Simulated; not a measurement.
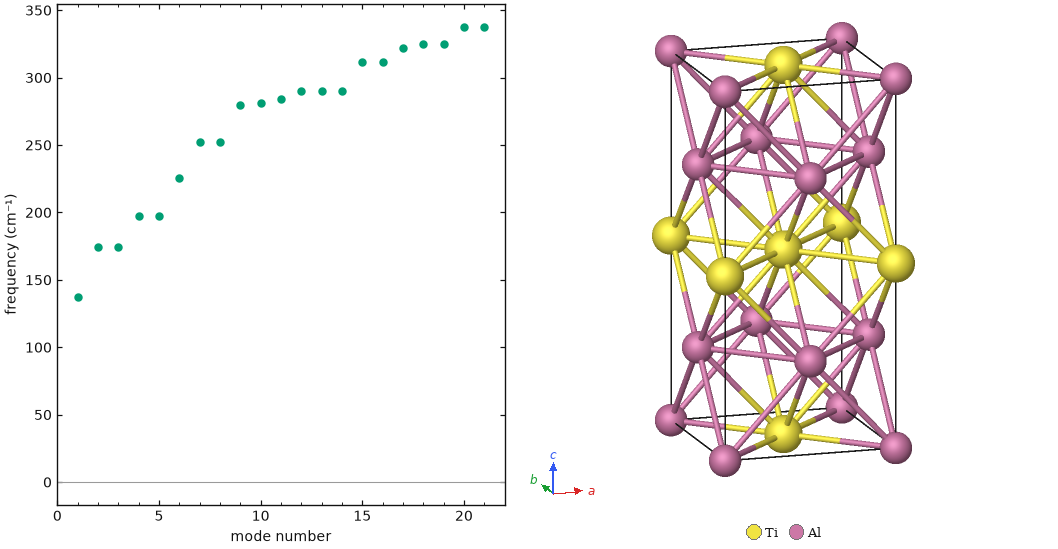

Plotted: zone-centre optical phonon frequencies (the three acoustic modes are left out) for Ti₃Al₅, space group P4/mmm (No. 123). The conventional cell is drawn beside the plot.

The given structure:
```yaml
crystal:
  lattice:
    - [3.89468, 0.00000, 0.00000]
    - [0.00000, 3.89468, 0.00000]
    - [0.00000, 0.00000, 8.26110]
  atoms:
    - { symbol: Ti, position: [0.00000, 0.00000, 0.50000] }
    - { symbol: Ti, position: [0.50000, 0.50000, 0.00000] }
    - { symbol: Ti, position: [0.50000, 0.50000, 0.50000] }
    - { symbol: Al, position: [0.00000, 0.50000, 0.25228] }
    - { symbol: Al, position: [0.00000, 0.50000, 0.74772] }
    - { symbol: Al, position: [0.50000, 0.00000, 0.25228] }
    - { symbol: Al, position: [0.50000, 0.00000, 0.74772] }
    - { symbol: Al, position: [0.00000, 0.00000, 0.00000] }
```

Computed with an electronic-structure code: harmonic phonon frequencies at the zone centre with atoms at rest in the given cell, without the long-range term of polar modes, the three translations left out, imaginary frequencies are negative; plane waves with PAW datasets, Γ-centred k mesh. Level: PBEsol, no spin polarisation.

| setting | value |
| --- | --- |
| wave cutoff | 420 eV |
| k mesh | 10×10×4 |
| occupations | Fermi–Dirac |
| smearing width | 0.15 eV |
| pressure | 0 GPa |
| phonon method | linear response |

This calculation gives: highest mode 337.9 cm⁻¹ and lowest optical mode 137.1 cm⁻¹.

Now the cell is compressed by 2.5 % in volume, to 15.28 Å³/atom, with shape and atoms relaxed (pressure 3 GPa against 0). The second calculation uses k mesh 10×10×6. Predict the effect.

The highest mode rises from 337.9 to 353.2 cm⁻¹ (+4.5 %) and the lowest optical mode rises from 137.1 to 142.9 cm⁻¹ (+4.2 %). The shift of the highest mode amounts to a Grüneisen parameter of 1.78.

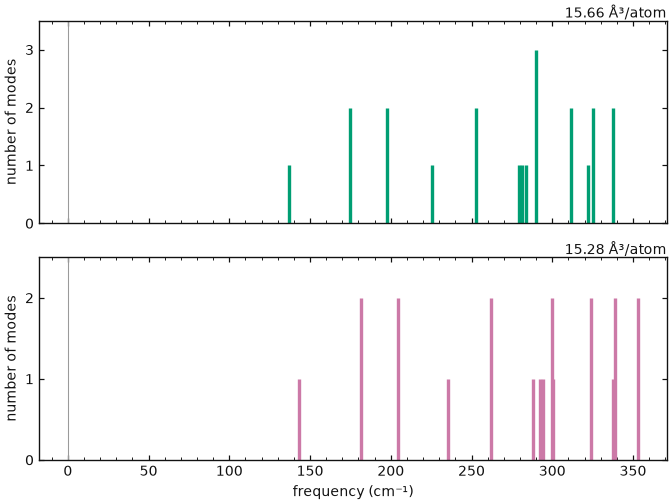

The two results together.

For 15.66 Å³/atom, limits of the calculation: bands taken in; metal sensitive to the k mesh.

For 15.28 Å³/atom, limits of the calculation: metal sensitive to the k mesh.

Cost: of two timed runs behind this (PBEsol phonon), the shorter needed 4.7 min of wall time and the longer 5.3 min, on 2 threads of Arm Neoverse V2. Launch command: `dft run input.yaml --threads 2 --pin off --max-ram 6144MiB --backend cpu --events-out ev --progress --plain --runs-dir out`. The hosts were shared, so the times are rough. The program was a development build.
